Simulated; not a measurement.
The coordinates of a crystal:

```
CELL_PARAMETERS angstrom
4.58078 0.00000 0.00000
0.00000 4.58078 0.00000
0.00000 0.00000 6.99646
ATOMIC_POSITIONS crystal
In 0.00000 0.00000 0.00000
Sb 0.00000 0.50000 0.25000
In 0.50000 0.50000 0.50000
Sb 0.50000 0.00000 0.75000
```

**Say what kind of structure these coordinates give.**

The material is InSb. Its lattice is body-centred tetragonal, its space group I-4m2 (No. 119). One cell contains 2 In, 2 Sb, 4 atoms in all. Each In atom has four Sb in a tetrahedral arrangement at 2.88 Å around it. Each Sb atom is coordinated by four In in a tetrahedral arrangement at 2.88 Å. The bonds build a three-dimensional framework.

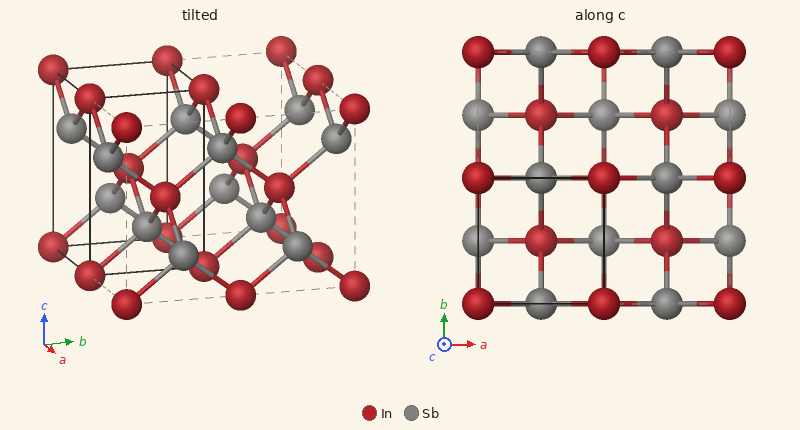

Crystal structure, ball-and-stick style, seen slightly off an axis and along the c axis. The solid frame is a single conventional unit cell within a 2×2×1 block. Colours: indium red, antimony grey.

The cell started as a structure as deposited in the Crystallography Open Database. The cell was then strained or its atoms displaced on purpose. It was run through an electronic-structure code as a DFT input.

Time and hardware: the PBEsol single point behind this (2 atoms in its input) needed 14 s of wall time on one thread (processor not recorded). The program was a development build.
